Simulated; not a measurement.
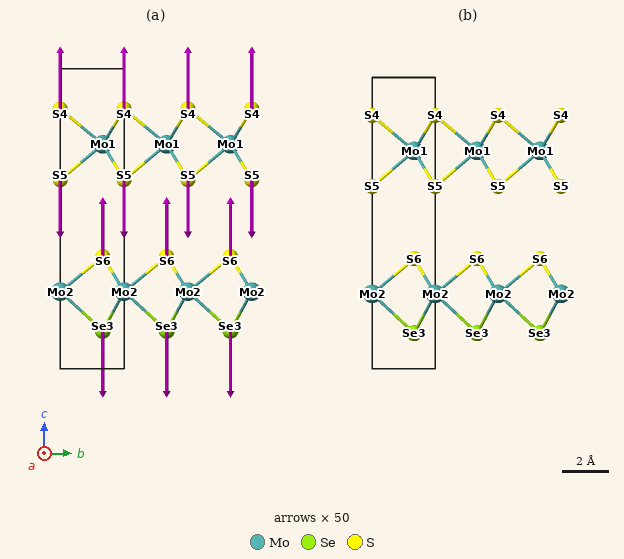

The structure of solid Mo2SeS3 (built on the database structure type) before (left) and after (right) a relaxation, at one scale. The purple arrows give the displacements (the part carried along by the change of the cell is left out), magnified 50 times.

Style: ball-and-stick. Shown: the cell of the calculation, repeated 1 × 3 × 1 with one cell outlined, along the a axis.

All numbers below come from DFT, PBEsol, plane waves, PAW.

Input file:
```yaml
crystal:
  lattice:
    - [3.2172830351, 0.0, 0.0]
    - [-1.6086415176, 2.7862488396, 0.0]
    - [0.0, 0.0, 13.09156565]
  atoms:
    - { symbol: Mo, position: [0.33333333, 0.66666667, 0.74771524] }
    - { symbol: Mo, position: [0.0, 0.0, 0.25673034] }
    - { symbol: Se, position: [0.33333333, 0.66666667, 0.12666645] }
    - { symbol: S, position: [0.0, 0.0, 0.86544516] }
    - { symbol: S, position: [0.0, 0.0, 0.62991674] }
    - { symbol: S, position: [0.33333333, 0.66666667, 0.37352606] }
kpoints:
  mp_grid: { grid: [9, 9, 2] }
hamiltonian:
  xc: pbesol
scf:
  occupations: { method: fermi_dirac, width: 0.03 }
relax:
  f_tol: 0.01
  cell: {}
  max_steps: 120
```

Launched with:
```bash
dft run input.yaml --threads 2 --pin off --max-ram 2211MiB --backend cpu --events-out ev --progress --plain --runs-dir out
```

Q: Summarise the run.

A: The energy falls by 45.4 meV per cell of the calculation in 3 accepted moves (5 points after the start). The largest force component goes from 0.16 to 0.0053 eV/Å. Pressure: −3.16 GPa at the start and 0.00 GPa at the end. The line search rejected the trial step at point 1 of the run, counted from 0. At 1 point the geometry stayed and the basis and grid were re-selected for the new cell (energy shift of 0.6 meV per cell of the calculation at most each time). Se3 moves most relative to the cell: 0.059 Å along −c. Largest moves by element: Se 0.059 Å, S 0.055 Å, Mo 0.002 Å. Cell: a = b 3.217 → 3.172 Å (−1.4 %), c 13.092 → 12.705 Å (−3.0 %). Volume −5.7 %. Among the contacts that change: Mo2–S6 2.406 → 2.390 Å, Mo1–S4 2.414 → 2.398 Å, Mo2–Se3 2.520 → 2.507 Å. The space group stays P3m1 (No. 156). Cost: 34 s on 2 threads of Arm Neoverse V1, with other jobs on the host, peak memory 0.42 GiB.

Limits of the set-up: without a dispersion correction the spacing of layers or molecules that only dispersion holds together is unreliable.
